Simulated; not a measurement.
Here is a crystal structure:

```cif
data_structure
_symmetry_space_group_name_H-M 'P 1'
_symmetry_Int_Tables_number 1
_cell_length_a 6.6193
_cell_length_b 6.6193
_cell_length_c 6.6193
_cell_angle_alpha 90.000
_cell_angle_beta 90.000
_cell_angle_gamma 90.000
_cell_volume 290.02
loop_
_atom_site_label
_atom_site_type_symbol
_atom_site_fract_x
_atom_site_fract_y
_atom_site_fract_z
_atom_site_occupancy
Cd1 Cd 0.00000 0.00000 0.00000 1
Te1 Te 0.25000 0.25000 0.25000 1
Cd2 Cd 0.00000 0.50000 0.50000 1
Te2 Te 0.25000 0.75000 0.75000 1
Cd3 Cd 0.50000 0.00000 0.50000 1
Te3 Te 0.75000 0.25000 0.75000 1
Cd4 Cd 0.50000 0.50000 0.00000 1
Te4 Te 0.75000 0.75000 0.25000 1
```

Summarise the structure in words.

Answer. The solid is CdTe. Space group: F-43m (No. 216). Lattice: face-centred cubic. Prototype: zinc blende (sphalerite type). Counting shared atoms by their share gives 4 Cd, 4 Te, or 8 atoms. The Cd atoms are each bonded to four Te in a tetrahedral arrangement at 2.87 Å. Te is coordinated by four Cd in a tetrahedral arrangement at 2.87 Å. The bonds build a three-dimensional framework.

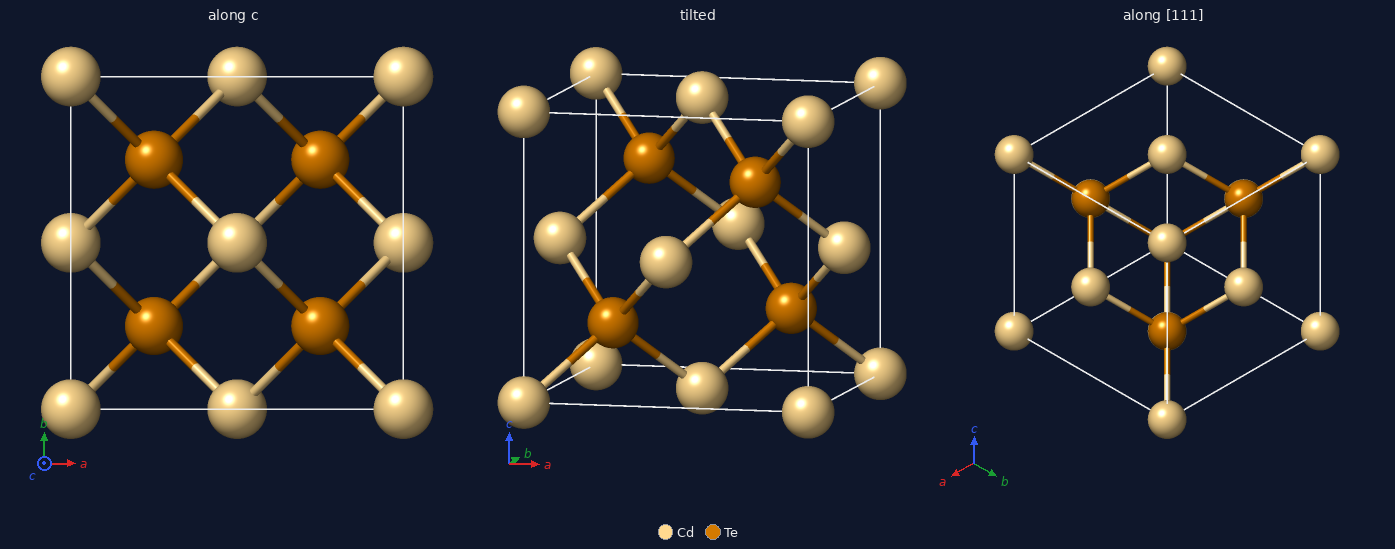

View along the c axis, slightly off an axis and along [111], drawn as a ball-and-stick model. The frame is the conventional unit cell; atoms at its boundary are shown with their periodic copies.

The structure was taken from a structure based on an entry of the Materials Project. This is the structure after a relaxation with DFT PBE, scalar-relativistic, plane waves, PAW.

Cost: a run of the PBE cell relaxation behind this (2 atoms in its input) took 9.8 s of wall time on 4 threads of Arm Neoverse N1, with a peak memory of 0.41 GiB. Launch command: `dft run input.yaml --threads 4 --pin off --max-ram 8192MiB --backend cpu --events-out ev --progress --plain --runs-dir out`. The host was shared, and the program was a development build.
